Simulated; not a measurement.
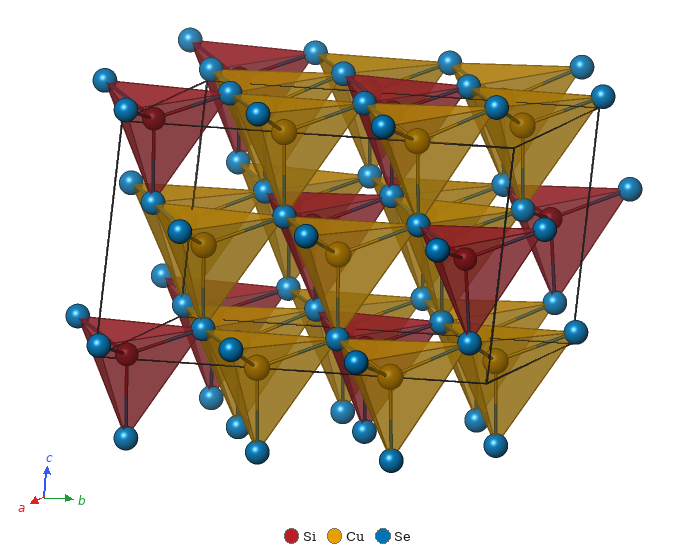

Polyhedral representation of a periodic structure, projected slightly off an axis. The conventional unit cell is outlined; an atom on or near a face, edge or corner is repeated at each equivalent position. A few atoms beyond the faces are included. Cell: a = 6.647 Å, b = 11.674 Å, c = 6.651 Å, α = 90.00°, β = 108.51°, γ = 90.00°.

The solid is Cu2SiSe3. Space group: Cc (No. 9). Lattice: base-centred monoclinic. It has 24 atoms to the cell (8 Cu, 4 Si, 12 Se). The polyhedra are CuSe4 tetrahedra and SiSe4 tetrahedra; they share corners. Each Si atom is coordinated by four Se in a distorted tetrahedral arrangement at about 2.3 to 2.4 Å. The Cu atoms are each bonded to four Se in a tetrahedral arrangement at about 2.4 Å. Se takes three kinds of site: 4a with three Cu and one Si in a tetrahedral arrangement (about 2.4 Å to Cu, 2.3 Å to Si); 4a with three Cu and one Si in a tetrahedral arrangement (about 2.4 Å to Cu, 2.3 Å to Si); 4a with two Si and two Cu in a tetrahedral arrangement (about 2.4 Å to Si, 2.4 Å to Cu). The bonds build a three-dimensional framework.

The model was built from a structure listed in the Materials Project. Earlier steps of the study may have refined or changed the cell and positions. A calculation with the program used it as input.

A run of the r2SCAN+rVV10 single point behind this (12 atoms in its input) needed 68 s of wall time on one NVIDIA H100 GPU, with 2 threads of AMD EPYC 7R13 (Zen 3). The host was shared, so the time is rough. The program was a development build.
